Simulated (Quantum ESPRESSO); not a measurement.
**A series of single points on TaAs**

System: TaAs (I4₁md, 4 atoms in the cell).
Method: Kohn-Sham DFT of a periodic cell, PBEsol, GBRV 1.5 PBEsol, no spin polarisation (Quantum ESPRESSO 7.5).

The 7 runs differ only in the geometry, by an even scaling of the cell at fixed fractional positions. The structure derives from a Materials Project entry.

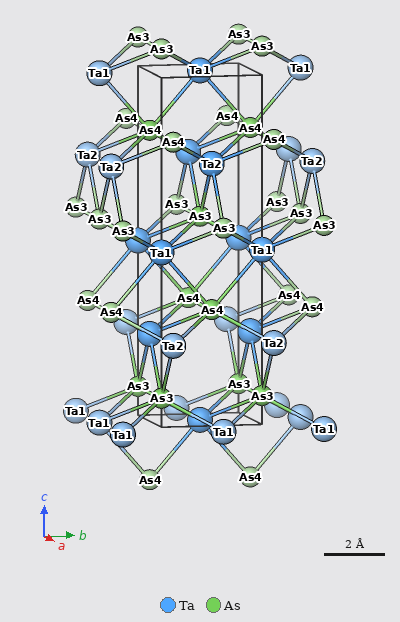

Figure 1. The structure of run 4 (ball-and-stick view of the cell 2 times as large as that of the calculation, set on its symmetry axes, seen slightly off an axis; neighbours outside the cell are drawn fainter; atoms are numbered from 1 in the order of the input).

### Input of run 4
```
&CONTROL
  calculation = 'scf'
  prefix = 'pwscf'
  outdir = './tmp'
  pseudo_dir = './pseudo'
  tstress = .true.
  disk_io = 'nowf'
/
&SYSTEM
  ibrav = 0
  nat = 4
  ntyp = 2
  ecutwfc = 56
  ecutrho = 448
  nbnd = 26
  occupations = 'smearing'
  smearing = 'fd'
  degauss = 0.00367493
/
&ELECTRONS
  conv_thr = 8d-10
  electron_maxstep = 120
  mixing_beta = 0.5
/
ATOMIC_SPECIES
Ta   180.9479 ta_pbesol_v1.uspp.F.UPF
As    74.9216 as_pbesol_v1.uspp.F.UPF
CELL_PARAMETERS angstrom
  -1.7218133622    1.7218133622    5.8679415361
   1.7218133622   -1.7218133622    5.8679415361
   1.7218133622    1.7218133622   -5.8679415361
ATOMIC_POSITIONS crystal
Ta     0.4999673000    0.4999673000    0.0000000000
Ta     0.2499673000    0.7499673000    0.5000000000
As     0.0826321200    0.0826321200    0.0000000000
As     0.8326321200    0.3326321200    0.5000000000
K_POINTS automatic
11 11 11 0 0 0
```

Command:
```bash
OMP_NUM_THREADS=1 mpirun -n 2 pw.x -nk 2 -in pw.in > pw.out
```

Lattice vectors (Å) and fractional positions of run 4:
```
  -1.721813    1.721813    5.867942
   1.721813   -1.721813    5.867942
   1.721813    1.721813   -5.867942
Ta  0.499967  0.499967 -0.000000
Ta  0.249967  0.749967  0.500000
As  0.082632  0.082632  0.000000
As  0.832632  0.332632  0.500000
```

Run 2 differs from it as follows:
```diff
-  -1.7218133622    1.7218133622    5.8679415361
-   1.7218133622   -1.7218133622    5.8679415361
-   1.7218133622    1.7218133622   -5.8679415361
+  -1.6985427614    1.6985427614    5.7886353071
+   1.6985427614   -1.6985427614    5.7886353071
+   1.6985427614    1.6985427614   -5.7886353071
```

### Results, with one run withheld

```tsv
run	volume per atom (Å³)	free energy per atom, from the lowest run given (meV)	pressure (GPa)
1	16.353	21.74	9.58
2	16.700	?	?
3	17.048	0.00	0.63
4	17.396	2.70	−3.16
5	17.744	13.19	−6.55
6	18.092	30.66	−9.59
7	18.440	54.37	−12.31
```

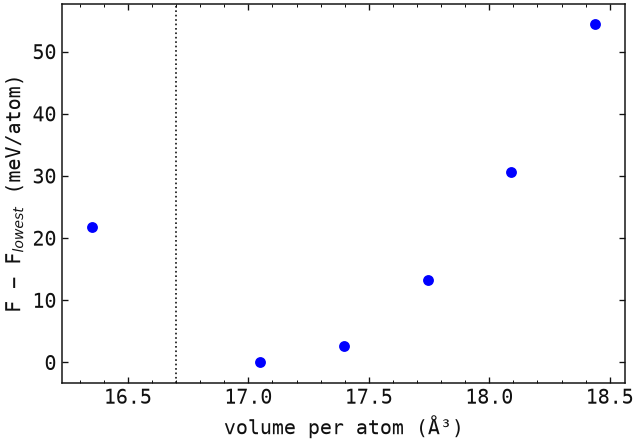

Figure 2. Free energy per atom of the runs given; the dotted line marks run 2.

Fit the runs given and predict run 2.

A cubic polynomial in V^(−2/3) (the Birch–Murnaghan form), fitted to the 6 runs given, misses them by under 0.01 meV per atom. With x = V^(−2/3) − 0.14842 Å⁻², it reads F = 4.7703 − 4463.2 x + 1.0129e+06 x² + 1.6802e+06 x³ (meV per atom). At run 2 it gives 6.03 meV per atom, and the run itself gives 6.01. The slope of the fit gives a pressure −dF/dV of 4.93 GPa there, and the run prints 4.86 GPa. The two needn't agree exactly: the fit is approximate, and the printed stress carries an error of its own. The fit has its minimum at 17.109 Å³ per atom, where V d²F/dV² gives 193 GPa. Cell shape and fractional positions are held, so this is the stiffness under even scaling; the relaxed bulk modulus wasn't computed.

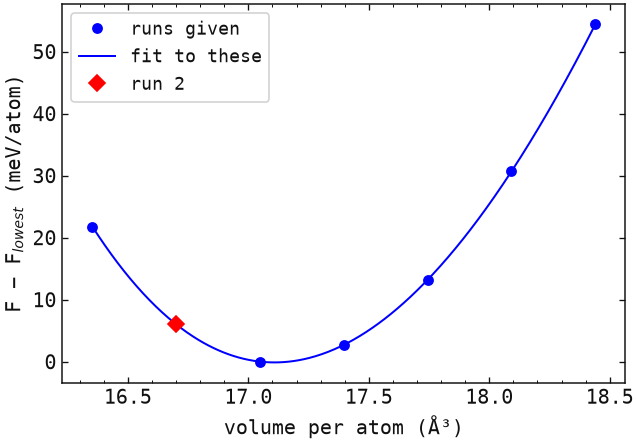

Figure 3. The fit and the withheld run.

### Some lines of the output (run 2)
```
[...]
     number of k points=   126  Fermi-Dirac smearing, width (Ry)=  0.0037
     total energy              =    -363.63166516 Ry
     total energy              =    -363.64465663 Ry
     total energy              =    -363.64612984 Ry
     total energy              =    -363.64617703 Ry
     total energy              =    -363.64620268 Ry
     total energy              =    -363.64620693 Ry
     total energy              =    -363.64620701 Ry
     total energy              =    -363.64620704 Ry
     the Fermi energy is    15.6789 ev
!    total energy              =    -363.64620704 Ry
     The total energy is F=E-TS. E is the sum of the following terms:
     Computing stress (Cartesian axis) and pressure
          total   stress  (Ry/bohr**3)                   (kbar)     P=       48.61
```

Notes on the run: negative rho. Spin–orbit coupling is left out, which matters for Ta.

Run times: 7 timed runs behind this (PBEsol single point; inputs of 4 atoms) needed 2.5 to 2.9 min of wall time each (median 2.6 min), on 2 MPI ranks of Intel Xeon 6975P-C (Granite Rapids). The hosts were shared with other jobs, which can slow a run.
